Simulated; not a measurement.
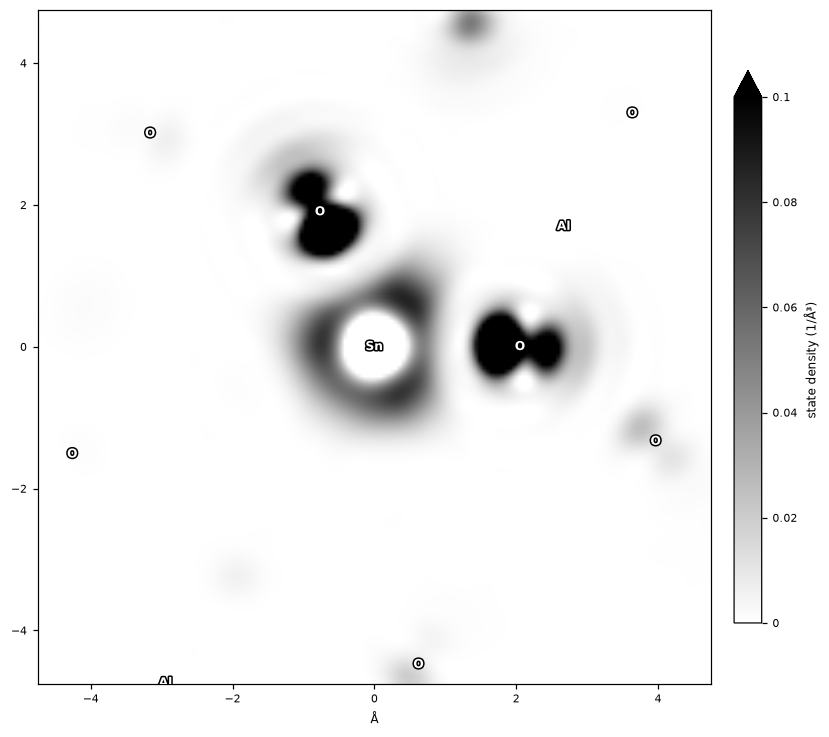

The picture shows: Sn on an aluminium site in Al2O3 (40-site supercell, relaxed). Density of the Kohn–Sham states between −0.47 and +0.50 eV from the Fermi level (set midway between the highest filled and lowest empty level), scaled to one electron: a map on a plane through the defect site (centre) and two of its neighbours; periodic copies of the defect may show near the edges.

Host space group R-3c; k mesh 3×3×3, Gaussian smearing of 0.05 eV; spin-polarised. Periodic copies of the defect are only 7.0 Å apart, so its states may overlap. The defect started at one place with small seeded moments; other sites and spin states weren't tried.

These are results of an electronic-structure code, DFT PBE, scalar-relativistic, plane waves, PAW, not measurements.

In a PAW calculation such maps are meaningful between the atoms, not at the nuclei.

Describe this state.

The summed density of these states is localised: about 85 % of it stands above the even share that like atoms far from the site hold, and about 85 % lies on the seven atoms within 2.3 Å of the site, out of 40. The largest shares are on the Sn atom at the site (35 %) and three O atoms 2.1 Å from the site (40 % together).
- Shares are sums over atomic cells sized by the Bader volumes.
- Projected on a minimal set of atomic orbitals, a measure other than the cells, its character is O 2p (40 %), Sn 5s (40 %) and O 2s (10 %).
- The window holds 2 spin-orbitals, partly filled.
- The perfect supercell's gap on this k mesh is 6.2 eV (semilocal functionals narrow gaps, and a coarse mesh can miss the band edges).

Run times: 4 timed runs behind this (inputs of 40 atoms) took 4.7 s to 2.7 min of wall time each, on 4 threads of Intel Xeon Platinum 8488C (Sapphire Rapids). Launch command: `dft run input.yaml --threads 4 --pin off --max-ram 10240MiB --backend cpu --events-out ev --progress --plain --runs-dir out`. The hosts were shared with other jobs. The program was a development build.
